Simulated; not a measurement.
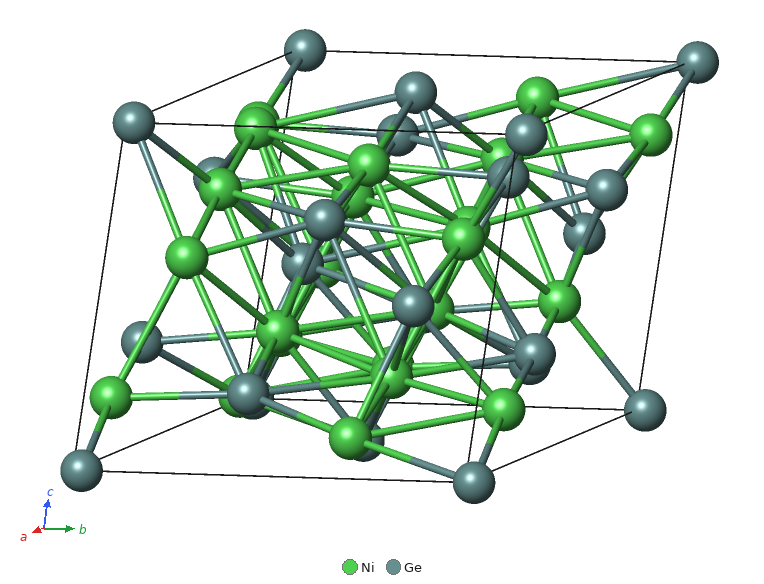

Ball-and-stick drawing of the structure, looking slightly off an axis. The frame is the conventional unit cell; atoms at its boundary are shown with their periodic copies.

Lattice: a = 10.89 Å, b = 6.72 Å, c = 6.37 Å, α = 90.00°, β = 121.57°, γ = 90.00°.

The composition is Ni5Ge3.

**Lattice type?**

Base-centred monoclinic.

**How far does the bonding extend?**

The bonds build a three-dimensional framework.

Provenance: a structure listed in the Materials Project. Earlier steps of the study, as a rule a relaxation of our own, may have changed the cell and positions, so they can lie some per cent off the listed ones. A calculation with the program used it as input.

At this level of theory the run's own cell isn't at rest (stretched, at -4 GPa), so its distances can differ from those at equilibrium, the more so the softer the solid.

The r2SCAN single point behind this (16 atoms in its input) took 11 min (wall time) on 4 threads of Intel Xeon at 2.5 GHz (Skylake/Cascade Lake), with a peak memory of 2.4 GiB. The host was shared, and the program was a development build.
